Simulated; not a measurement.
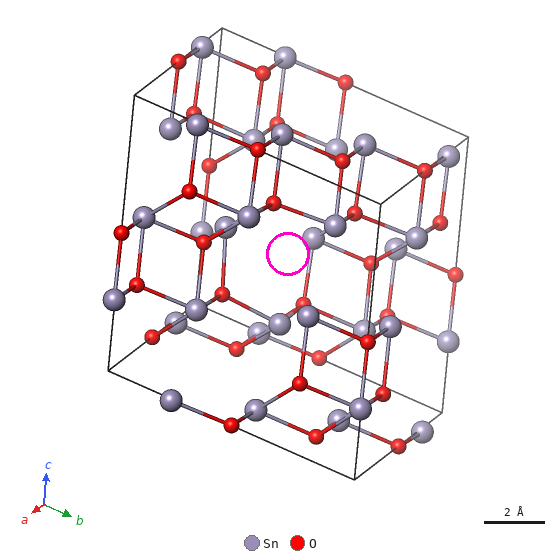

Drawn in the ball-and-stick manner and seen slightly off an axis. The supercell is outlined; an atom on or near a face, edge or corner is repeated at each equivalent position. The host is SnO, in a cell of 32 sites, and the cell carries a charge of +1. A ring marks the defect's site.

Spot the defect.

An oxygen vacancy. Around the empty site lie four Sn and four O at about 2.4 to 2.7 Å.

The calculation used DFT PBE, scalar-relativistic, plane waves, PAW, with E_cut = 420 eV, a 3×3×3 sampling of the Brillouin zone, Gaussian smearing of 0.02 eV, collinear spins.

Is there a net spin in the supercell?

No net moment in this solution; with an odd number of electrons that comes from partly filled bands.

The atoms were relaxed in the host's cell with DFT PBE, scalar-relativistic, plane waves, PAW.

The PBE relaxation behind this (31 atoms in its input) needed 7.5 min of wall time on 4 threads of Intel Xeon at 2.5 GHz (Skylake/Cascade Lake), with a peak memory of 3.8 GiB. The machine was shared, and the program was a development build.
